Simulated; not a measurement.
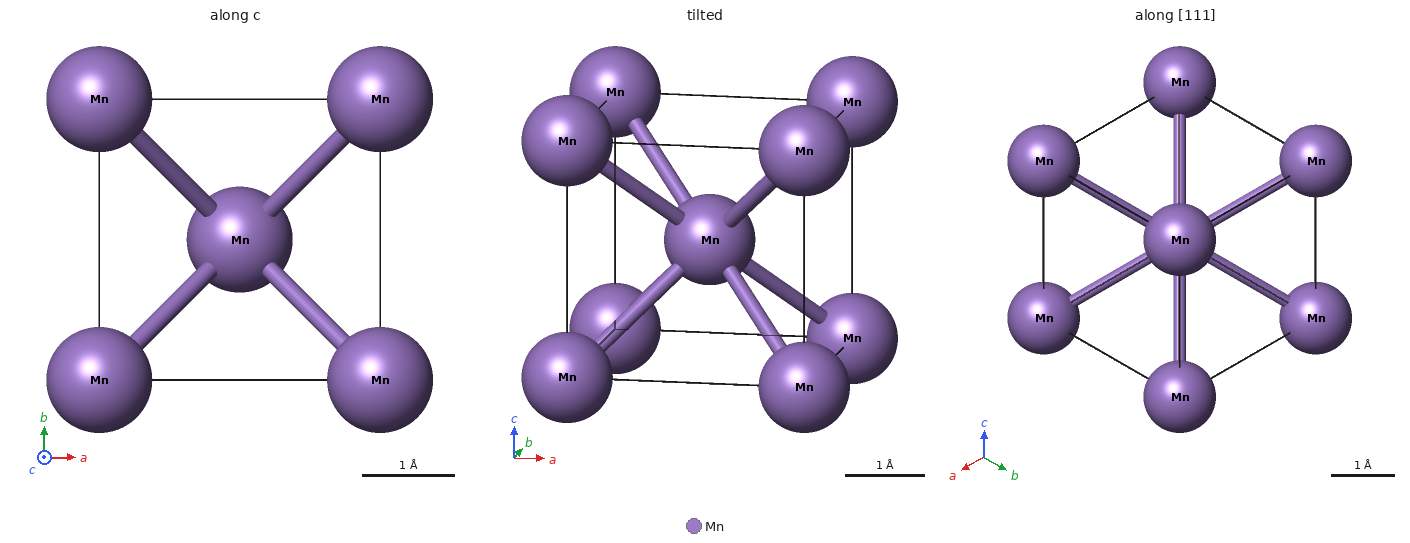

Drawn in the ball-and-stick manner and seen along the c axis, slightly off an axis and along [111]. The conventional unit cell is outlined; an atom on or near a face, edge or corner is repeated at each equivalent position.

Edges and angles: a = 3.081 Å, b = 3.081 Å, c = 3.081 Å, α = 90.00°, β = 90.00°, γ = 90.00°.

Connected in the drawing: Mn–Mn up to 2.99 Å (cut-off distances).

Question: Determine the atoms per cell.

Answer: 2 (manganese), counting shared atoms by their share.

Question: Which of the 230 space groups is it?

Answer: Im-3m (No. 229), with Mn on 2a.

Question: Identify the structure type.

Answer: Body-centred cubic (W type).

Question: Describe the environment of the Mn atoms.

Answer: Eight Mn in a cubic arrangement at about 2.7 Å.

Question: Describe the connectivity.

Answer: The bonds build a three-dimensional framework.

The structure comes from a measured structure from the Crystallography Open Database. Earlier steps of the study may have refined or changed the cell and positions. A calculation with the program used it as input.

At this level of theory the cell isn't at rest (stretched, at -19 GPa), so its distances can differ from those at equilibrium, the more so the softer the solid.

Timing: the run behind this (2 atoms in its input) took 9.9 s of wall time on 2 threads (processor not recorded). The program was a development build.
